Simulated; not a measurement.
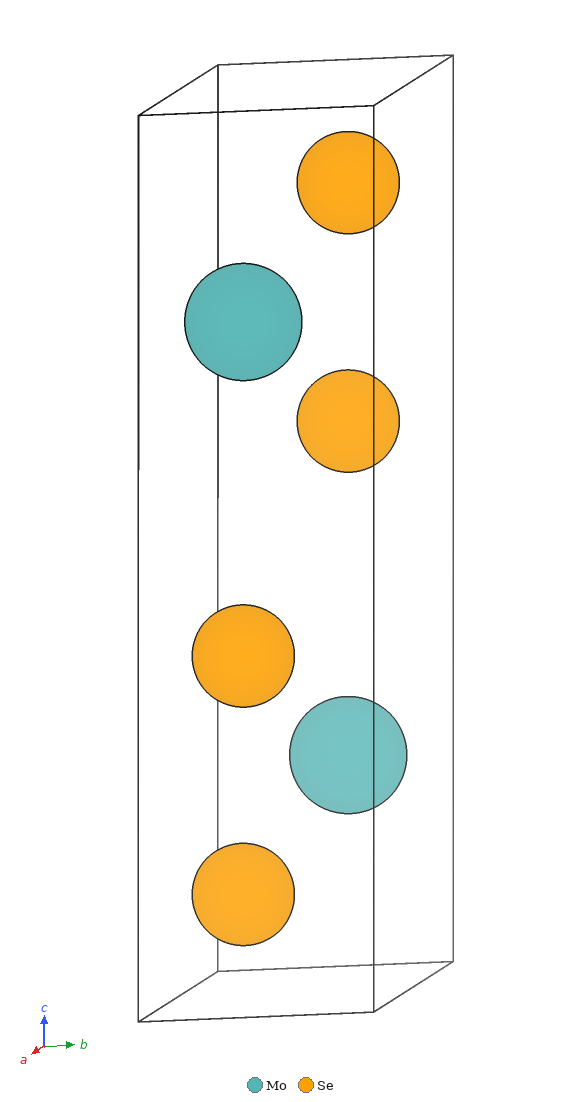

The crystal in a spheres-only representation, seen slightly off an axis. Atoms at the boundary of the simulation cell (the box) are drawn once for each face, edge or corner they touch.

This input was run:
```yaml
crystal:
  lattice:
    - [3.2761977964, 0.0, 0.0]
    - [-1.6380988982, 2.8372705195, 0.0]
    - [0.0, 0.0, 12.7317697643]
  atoms:
    - { symbol: Mo, position: [0.3333333333, 0.6666666667, 0.25] }
    - { symbol: Mo, position: [0.6666666667, 0.3333333333, 0.75] }
    - { symbol: Se, position: [0.3333333333, 0.6666666667, 0.618476104] }
    - { symbol: Se, position: [0.6666666667, 0.3333333333, 0.118476104] }
    - { symbol: Se, position: [0.3333333333, 0.6666666667, 0.881523896] }
    - { symbol: Se, position: [0.6666666667, 0.3333333333, 0.381523896] }
basis:
  ecutwfc: 420
kpoints:
  mp_grid: { grid: [12, 12, 2] }
  band_path:
    path:
      - [[0.0, 0.0, 0.0], [0.5, 0.0, 0.0], [0.33333333, 0.33333333, 0.0], [0.0, 0.0, 0.0], [0.0, 0.0, 0.5], [0.5, 0.0, 0.5], [0.33333333, 0.33333333, 0.5], [0.0, 0.0, 0.5]]
      - [[0.5, 0.0, 0.5], [0.5, 0.0, 0.0]]
      - [[0.33333333, 0.33333333, 0.5], [0.33333333, 0.33333333, 0.0]]
    npoints: 14
hamiltonian:
  xc: pbe
  dispersion: d3bj
scf:
  occupations: { method: gaussian, width: 0.02 }
  n_extra_bands: 15
output:
  forces: true
  stress: true
  eigenvalues: true
  populations: true
  dos: { projected: true, de: 0.02, nscf_kmesh: { grid: [18, 18, 3] } }
  bader: true
  write_density: true
  write_potential: true
  elf: true
  volumetric_format: npy
```
Run as:
```sh
dft run input.yaml --threads 2 --pin off --max-ram 5120MiB --backend cpu --events-out ev --progress --plain --runs-dir out
```

All computed values are from the program, DFT PBE+D3(BJ), scalar-relativistic, plane waves, PAW. Settings: E_cut = 420 eV, a 12×12×2 mesh of k-points, Gaussian smearing of 0.02 eV, no spin polarisation.

> How charged are the atoms, by the Bader scheme?

Mo +0.96 e; Se -0.48 e.

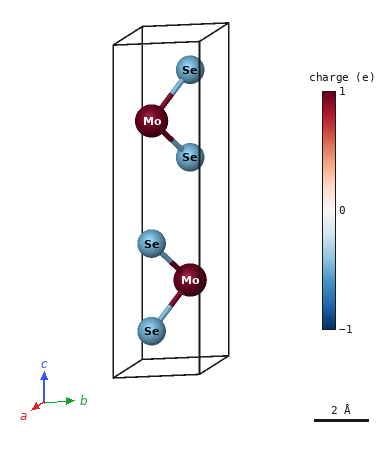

The atoms coloured by those charges.

The cell started as a structure as deposited in the Crystallography Open Database. Earlier steps of the study may have refined or changed the cell and positions. A calculation with the program used it as input.

Cost: a run of the PBE+D3(BJ) single point behind this (6 atoms in its input) took 49 s (wall time) on 2 threads of Arm Neoverse V2, with a peak memory of 0.75 GiB. The host was shared, and the program was a development build.
